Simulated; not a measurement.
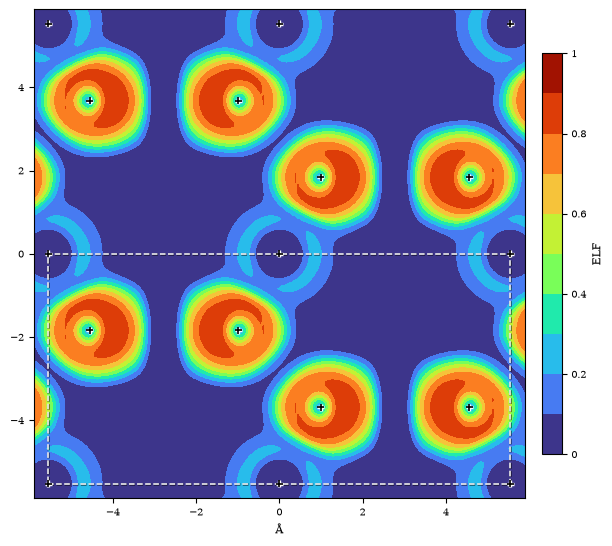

The ELF on a plane through atoms (crosses mark nuclei in the plane).

The calculation used an electronic-structure code, Kohn-Sham DFT of a periodic cell, r2SCAN, built-in PAW.

Candidates:
A. Co₃Mo, a = 3.51 Å, b = 3.51 Å, c = 3.51 Å, α = 90.00°, β = 90.00°, γ = 90.00°. Space group Pm-3m; a cell that goes back to a database of computed crystals (as listed there, or changed since), not necessarily the ambient phase; computed pressure about 12 GPa in this cell; the program warned that a starting moment wasn't kept; spin-polarised.
B. SnO₂, a = 3.19 Å, b = 3.19 Å, c = 11.10 Å, α = 90.00°, β = 90.00°, γ = 120.00°. Space group P6₃/mmc; a cell that goes back to a database of computed crystals (as listed there, or changed since), not necessarily the ambient phase.
C. TiOs, a = 3.08 Å, b = 3.08 Å, c = 3.08 Å, α = 90.00°, β = 90.00°, γ = 90.00°. Space group Pm-3m.

Question: Which candidate gave the map?

Answer: Candidate B: SnO₂ on the (110) plane of the conventional cell, which holds Sn and O. Sn–O (2.09 Å): the ELF peaks at about 0.80 in the valence shell of O, 0.6 Å from its nucleus, and is about 0.25 at the midpoint; no shared electron pair shows on this line.

Timing: 3 timed runs behind this (inputs of 2 to 6 atoms) took 1.8 to 39 s of wall time each, on 2 threads of Arm Neoverse V1 or Arm Neoverse V2. Of these: r2SCAN cell relaxation (6 atoms), 38 s; r2SCAN single point (4 atoms), 39 s. The times give a sense of scale, and aren't a controlled comparison. The hosts were shared with other jobs. The program was a development build.
